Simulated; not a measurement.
```
Rb Au
1.0
     4.19271    0.00000    0.00000
     0.00000    4.19271    0.00000
     0.00000    0.00000    4.19271
Rb Au
1 1
Direct
  0.50000 0.50000 0.50000
  0.00000 0.00000 0.00000
```

Space group Pm-3m.

The calculation used DFT r2SCAN, scalar-relativistic, plane waves, PAW.

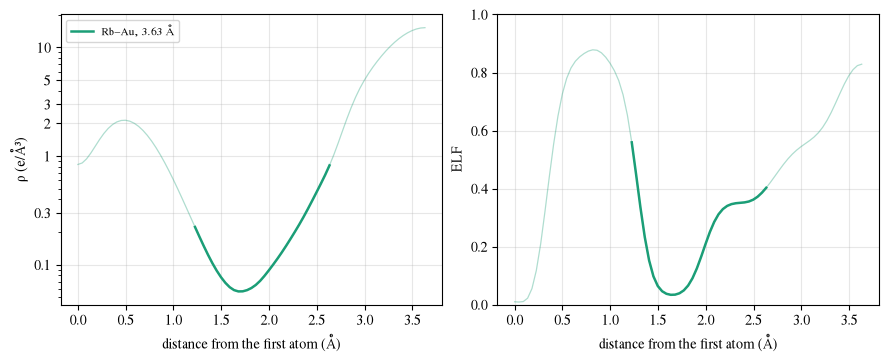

RbAu. Valence charge density (pseudo) and ELF along straight lines between neighbouring atoms. Thin, pale parts lie inside the atomic spheres.

The density is the valence pseudo-density of a PAW calculation; it isn't the true density close to the nuclei.

Q: What can be read from the curves?

A: Rb–Au (3.63 Å): ρ at the midpoint is about 0.06 e/Å³; the ELF is about 0.05 at the midpoint (no localised pair shows between them).

The run behind this (2 atoms in its input) took 41 s of wall time on one thread of Arm Neoverse V1, with a peak memory of 0.54 GiB. The host was shared with other jobs. The program was a development build.
